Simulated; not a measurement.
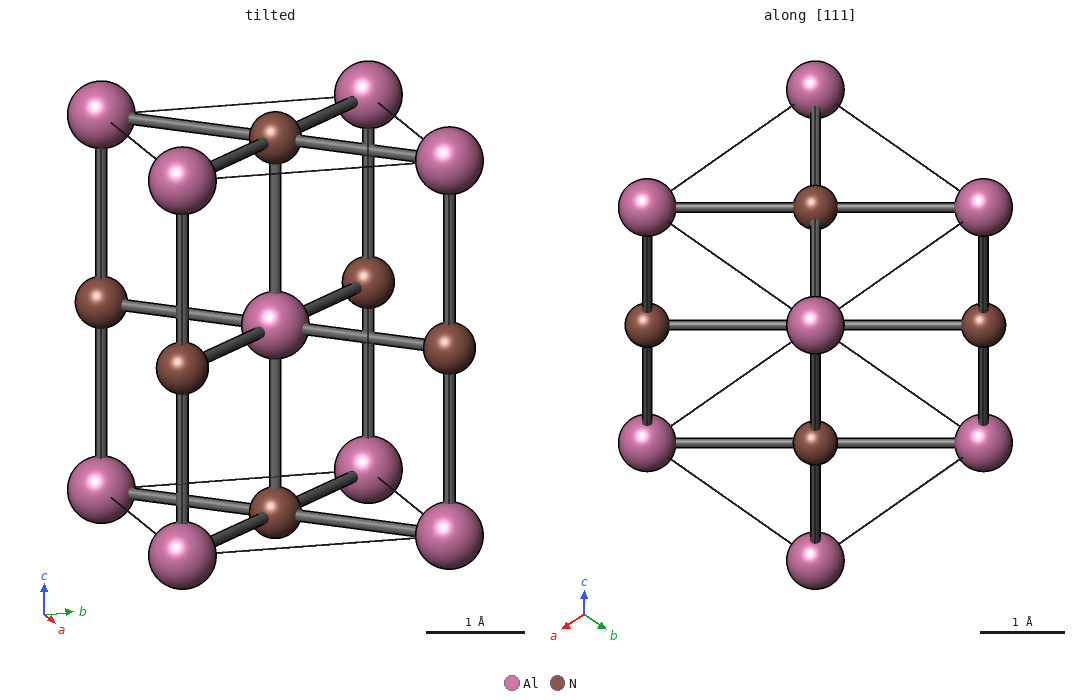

The crystal in a ball-and-stick representation, seen slightly off an axis and along [111]. Atoms at the boundary of the conventional unit cell (the box) are drawn once for each face, edge or corner they touch. Cell: a = 2.860 Å, b = 2.860 Å, c = 3.964 Å, α = 90.00°, β = 90.00°, γ = 90.00°.

Its composition is AlN. It belongs to space group I4/mmm (No. 139) and has a body-centred tetragonal lattice. Content of the cell: 2 Al, 2 N (Z = 2). Al is linked to six N in an octahedral arrangement at about 2.0 Å. Around each N lie six Al in an octahedral arrangement at about 2.0 Å. The bonds build a three-dimensional framework.

The initial geometry was a structure as deposited in the Crystallography Open Database. The cell was then strained or its atoms displaced on purpose. The program was used for an electronic-structure calculation on it.

At this level of theory the cell isn't at rest (compressed, at 6 GPa), so its distances can differ from those at equilibrium, the more so the softer the solid.

The PBEsol single point behind this (2 atoms in its input) took 1.1 s of wall time on 4 threads (processor not recorded). The program was a development build.
